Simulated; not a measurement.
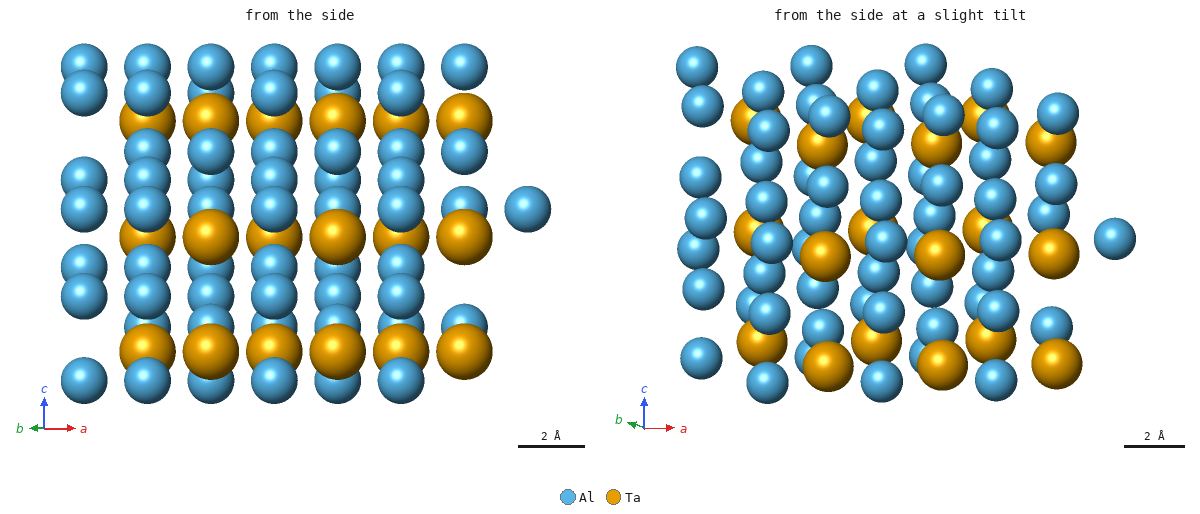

A spheres-only picture of a periodic slab, seen from the side and from the side at a slight tilt. The surface normal points up in side views; the vacuum is left out. 3×2 cells are drawn in the plane, with atoms at the edges repeated.

The cell holds 3 Ta, 9 Al. The slab was cut from bulk TaAl3 (I4/mmm).

**Which species face the vacuum on either side?**

The top face ends in Al, the bottom face in Al.

**How far apart are the outermost atoms along the normal?**

About 10 Å from the lowest to the highest atom.

**Give the sequence of planes from the top.**

Twelve planes: Al / Al / Ta / Al / Al / Al / Ta / Al / Al / Al / Ta / Al.

**What are the Miller indices of the surface?**

(1 0 1).

Calculation details: DFT PBE, scalar-relativistic, plane waves, PAW; plane-wave cutoff 420 eV, k-points on a 10×8×1 grid, Gaussian smearing of 0.1 eV, no spin polarisation.

**Work functions?**

3.78 eV at the top and 4.49 eV at the bottom.

The structure was taken from a measured structure from the Crystallography Open Database, from which, or from its relaxed cell, a slab was cut. The atoms were relaxed in a fixed cell with the program, DFT PBE, scalar-relativistic, plane waves, PAW.

Timing: the PBE relaxation behind this (12 atoms in its input) took 3.5 min of wall time on 2 threads of Intel Xeon Platinum 8375C (Ice Lake), with a peak memory of 1.1 GiB. Command: `dft run input.yaml --threads 2 --pin off --max-ram 5632MiB --backend cpu --events-out ev --progress --plain --runs-dir out`. The host was shared, and the program was a development build.
